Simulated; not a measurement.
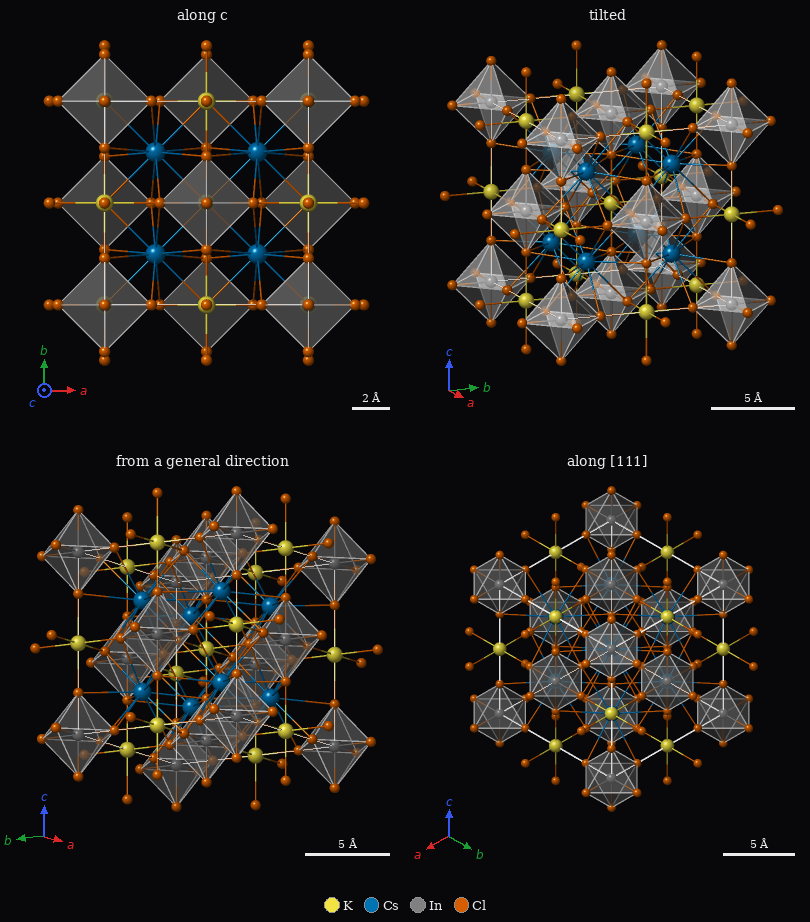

Polyhedral model, viewed along the c axis, slightly off an axis, from a general direction and along [111]. Lines trace the edges of the conventional unit cell. Some neighbours outside the box are added.

Cell parameters: a = 11.16 Å, b = 11.16 Å, c = 11.16 Å, α = 90.00°, β = 90.00°, γ = 90.00°.

Bonds shown: Cl–Cs up to 4.50 Å, Cl–In up to 3.17 Å, Cl–K up to 3.82 Å (cut-off distances).

The composition is Cs2KInCl6.

State the lattice type.

Answer. Face-centred cubic.

What is Cs bonded to?

Answer. Each Cs has twelve Cl in a distorted cuboctahedral arrangement at about 4.0 Å.

What extended units do the bonds make?

Answer. With all bonds counted the structure is a three-dimensional framework. Leaving out the bonds to Cs and K, what remains is separate InCl6 groups.

The structure was taken from a structure listed in the Materials Project. Earlier steps of the study may have refined or changed the cell and positions. It was run through an electronic-structure code as a DFT input.

Time and hardware: the PBE single point behind this (10 atoms in its input) took 5 s on 2 threads (processor not recorded). Command: `dft run input.yaml --threads 2 --pin off --max-ram 2662MiB --backend cpu --events-out ev --progress --plain --runs-dir out`. The program was a development build.
